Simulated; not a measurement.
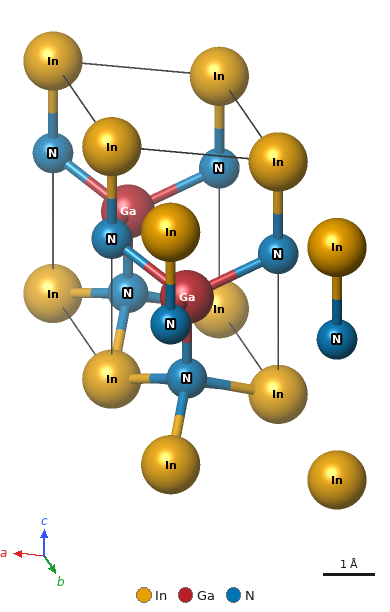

The starting point is a crystal of InGaN2 (built on the database structure type) at its r2SCAN-relaxed geometry. Style: ball-and-stick. Shown: the cell of the calculation, repeated 1 × 2 × 1 with one cell outlined, from a free direction.

These are results of DFT, r2SCAN, plane waves, PAW, not measurements. Set-up: plane-wave cutoff 500 eV; k-point mesh 12 × 12 × 6; occupations fixed; no spin polarisation.

Now this is done to it. The cell is strained by +2.3 % along c and −4.0 % across it (volume −5.6 %). The atoms and the free axis were relaxed with r2SCAN under that strain, and this is a single point on that geometry.

What is the effect?

It costs 45.1 meV per atom. Pressure: 0.0 GPa before, 9.5 GPa after. The principal stresses (compression positive) are 0.0 GPa along c and 14.3 GPa across it. The forces stay under 0.01 eV/Å. Some distances before and after: Ga–N 2.027 → 1.971 Å, In–N 2.105 → 2.079 Å, In–N 2.176 → 2.157 Å, Ga–N 1.923 → 1.907 Å. The space group stays P3m1 (No. 156).

Drawn alike, the variant:

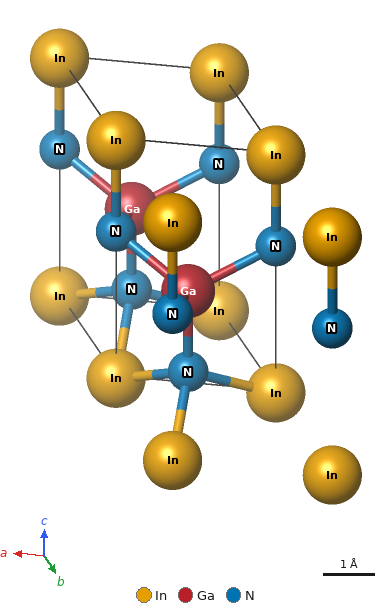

Time and hardware: of two timed runs behind this (r2SCAN single point; inputs of 4 atoms), the shorter took 18 s of wall time and the longer 25 s, on 4 threads of Intel Xeon at 2.5 GHz (Skylake/Cascade Lake). The hosts were shared, and the program was a development build.
